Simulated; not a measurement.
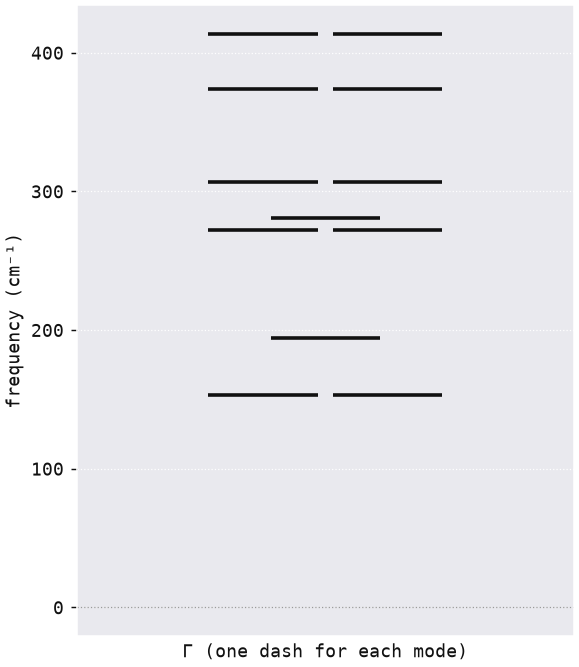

The plot gives the computed zone-centre optical phonon frequencies (the three acoustic modes are left out).

How it was computed, with an electronic-structure code: harmonic phonon frequencies at the zone centre with atoms at rest in the given cell, without the long-range term of polar modes, the three translations left out, imaginary frequencies are negative; plane waves with PAW datasets, Γ-centred k mesh. Level: LDA, no spin polarisation.

For which of these solids was it computed?
A. Au, P6_3/mmc (No. 194), 16.6 Å³/atom
B. BeH₂, Fm-3m (No. 225), 5.0 Å³/atom
C. Al₃Ru₂, I4/mmm (No. 139), 12.9 Å³/atom

Answer. C, Al₃Ru₂: modes from 153.4 to 414.5 cm⁻¹. The others give: Au, modes from 40.0 to 152.5 cm⁻¹; BeH₂, modes from 448.1 to 1210.3 cm⁻¹.

For Al₃Ru₂, limits of the calculation: metal sensitive to the k mesh.

For Au, limits of the calculation: metal sensitive to the k mesh.

For BeH₂, limits of the calculation: metal sensitive to the k mesh.

Time and hardware: 3 timed runs behind this (LDA phonon) took 17 s to 6.8 min of wall time each, on 1 to 2 threads of various Arm Neoverse and Intel Xeon processors. The hosts were shared, so the times are rough. The program was a development build.
